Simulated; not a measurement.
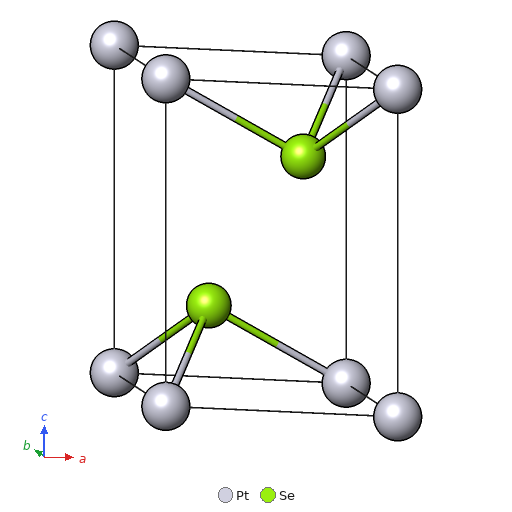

System: PtSe₂, space group P-3m1 (No. 164). The picture shows the conventional cell.

Starting cell:
```cif
data_structure
_symmetry_space_group_name_H-M 'P 1'
_symmetry_Int_Tables_number 1
_cell_length_a 3.7240
_cell_length_b 3.7240
_cell_length_c 5.0620
_cell_angle_alpha 90.000
_cell_angle_beta 90.000
_cell_angle_gamma 120.000
_cell_volume 60.80
loop_
_atom_site_label
_atom_site_type_symbol
_atom_site_fract_x
_atom_site_fract_y
_atom_site_fract_z
_atom_site_occupancy
Pt1 Pt 0.00000 0.00000 0.00000 1
Se1 Se 0.66667 0.33333 0.75000 1
Se2 Se 0.33333 0.66667 0.25000 1
```

How it was computed, with an electronic-structure code: plane-wave DFT, no spin polarisation; energies at scaled volumes of the given cell, shape and fractions fixed, counted from the fit's minimum, third-order Birch-Murnaghan fit. Level: PBE.

- k mesh: 8×8×5
- occupations: Fermi–Dirac
- smearing width: 0.05 eV
- potentials: built-in PAW
- wave cutoff: 420 eV
- density cutoff: 1680 eV

Describe the result: the energy against volume. The volume takes the values 19.05, 19.45, 19.86, 20.27, 20.67, 21.08, 21.48 Å³/atom.

A third-order Birch–Murnaghan fit gives V0 = 21.46 Å³/atom, B0 = 111 GPa and B′ = 4.9. The energy falls from 118 meV/atom at volume 19.05 Å³/atom to 0 meV/atom at 21.48 Å³/atom.

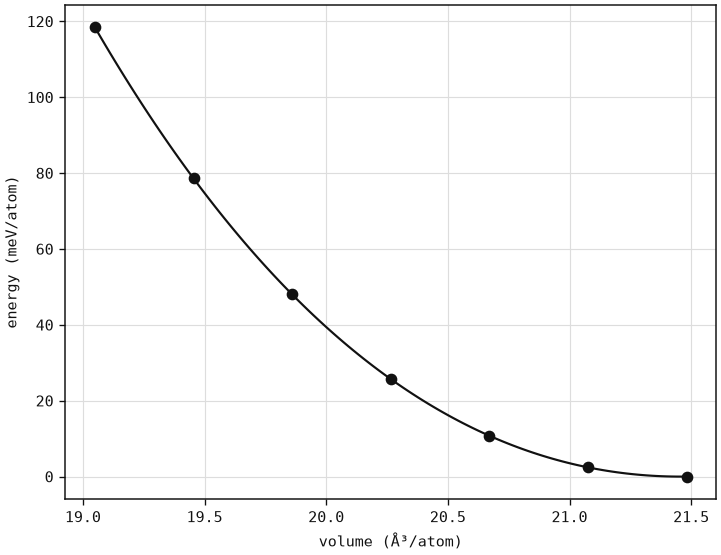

Limits of the calculation: the fit and the printed pressures may not fully agree, or the minimum may lie near the end of the range; spin-orbit coupling left out, heavy elements; the atomic fractions, and in a volume scan the shape, are frozen while scaling, which makes layered, chain and framework solids too stiff.

Timing: the PBE equation of state behind this (3 atoms in its input) took 9.8 s (wall time) on 2 threads of Intel Xeon 6975P-C (Granite Rapids). The host was shared, so the time is rough. The program was a development build.
